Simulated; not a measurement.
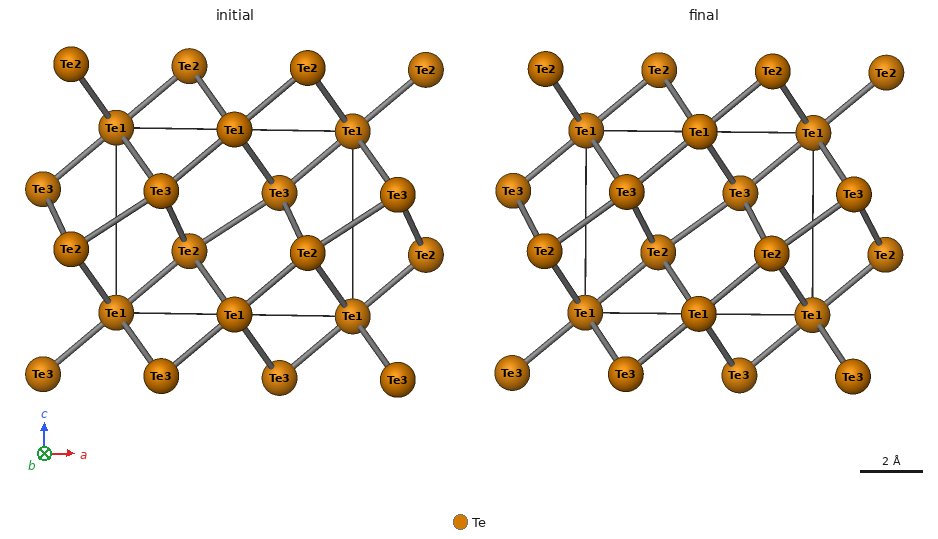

The structure of solid Te (set up in C2/m) before (left) and after (right) a relaxation, at one scale.

A ball-and-stick model of the conventional cell (2 times the calculation's cell), seen along the b axis. Lengths and directions refer to the drawn axes.

The run lets cell and atoms move.

Method: Kohn-Sham DFT of a periodic cell, PBEsol with D4, built-in PAW.

The input:
```yaml
crystal:
  lattice:
    - [3.8202894285, -2.1482026, 0.0]
    - [3.8202894285, 2.1482026, 0.0]
    - [-0.0942908673, 0.0, 5.9760906531]
  atoms:
    - { symbol: Te, position: [0.0, 0.0, 0.0] }
    - { symbol: Te, position: [0.30944661, 0.30944661, 0.33880949] }
    - { symbol: Te, position: [0.69055339, 0.69055339, 0.66119051] }
hamiltonian:
  xc: pbesol
  pseudopotentials: { kind: paw }
  dispersion: d4
kpoints:
  mp_grid: { grid: [7, 7, 5] }
scf:
  occupations: { method: fermi_dirac, width: 0.05 }
output:
  forces: true
  stress: true
  eigenvalues: true
relax:
  f_tol: 0.01
  max_steps: 40
  cell: { stress_tol: 0.05 }
```

Command:
```bash
dft run input.yaml --threads 2 --pin off --max-ram 5632MiB --backend cpu --events-out ev --progress --plain --runs-dir out
```

Q: Describe what moved and what it gained.

A: After 7 accepted moves (8 points after the start) the energy has fallen by 84.7 meV per cell of the calculation. Largest force component: 0.081 eV/Å at the start, 0.0033 eV/Å at the end. The pressure goes from −3.19 to 0.00 GPa. The SCF was repeated once at an unchanged geometry on a basis and grid sized afresh for the cell, which shifted the energy by 1.3 meV per cell of the calculation at most. The largest moves relative to the cell, 0.079 Å, are those of Te2 and Te3. Te3 goes along [−3 0 1]. The volume changes by −7.3 %, with a 7.641 → 7.338 Å (−4.0 %), b 4.296 → 4.210 Å (−2.0 %), c 5.977 → 5.885 Å (−1.5 %), β 90.9° → 90.3°. Some distances before and after: Te2–Te3 3.466 → 3.272 Å, Te1–Te2 3.306 → 3.178 Å, Te1–Te2 (another image) 3.089 → 3.058 Å, Te2–Te3 (another image) 3.034 → 3.043 Å. Bond angles that change, for instance: Te1–Te2–Te3 171.2° → 175.1°, Te3–Te2–Te3 90.1° → 87.5°. The space group stays C2/m (No. 12).

The PBEsol+D4 cell relaxation behind this (3 atoms in its input) took 48 s on 2 threads of Intel Xeon Platinum 8259CL (Skylake/Cascade Lake), with a peak memory of 0.54 GiB. The host was shared with other jobs. The program was a development build.
